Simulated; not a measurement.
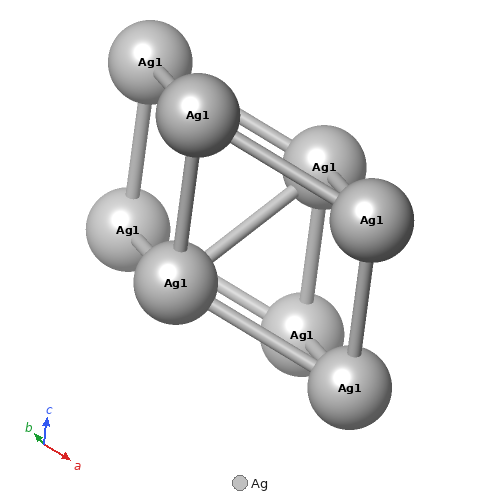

The system is Ag (Im-3m, No. 229; 1 atom in the cell); the picture shows the reference structure. 
- The cell is strained homogeneously, by one strain along x and y and another along z, with fractional coordinates fixed (x, y and z along the cube axes).
- Coordinates scanned: (1) strain along x and y; (2) strain along z.
- Grid: 5 × 5 points.
- Points are written as (first, second).
- All energies are given in meV/atom relative to the unstrained cell.
- The reference cell is the one listed in the database, not relaxed at this level.
- Level of theory: DFT r2SCAN, scalar-relativistic, plane waves, PAW. Settings: cutoff 500 eV, k-mesh 20×20×20, gaussian smearing 0.15 eV, no spin polarisation.

Its coordinates:

```
CELL_PARAMETERS angstrom
-1.65565 1.65565 1.65565
1.65565 -1.65565 1.65565
1.65565 1.65565 -1.65565
ATOMIC_POSITIONS crystal
Ag 0.00000 0.00000 0.00000
```

Range: strain along x and y from −5.0 to 5.0 %; strain along z from −5.0 to 5.0 %.

Q: What landscape does the calculation give?

A: The lowest grid point is at (−5.0 %, 5.0 %), −14 meV/atom from the unstrained cell. It lies at the edge of the scanned range, so the true minimum may lie outside. The energy also falls towards the edge at (0.0 %, −5.0 %) (3.9 meV/atom above the lowest), where a further well may lie outside the range. The highest grid point, (5.0 %, 5.0 %), lies 157 meV/atom above the lowest.

```tsv
strain along z ↓, strain along x and y →	−5.0	−2.5	0.0	2.5	5.0
5.0	−14	−4	29	79	143
2.5	−4	−9	12	53	109
0.0	12	−8	0	30	78
−2.5	37	−1	−8	11	49
−5.0	72	13	−10	−4	25
```

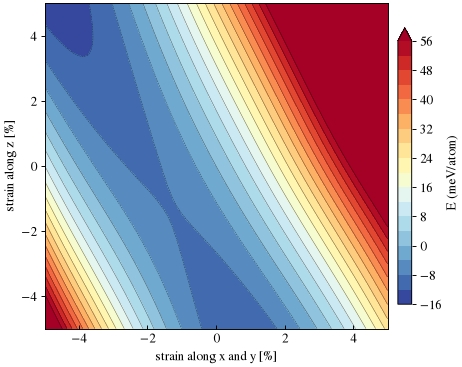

In the figure: filled contours, one colour for all values above the top of the scale. Between grid points the surface is interpolated.
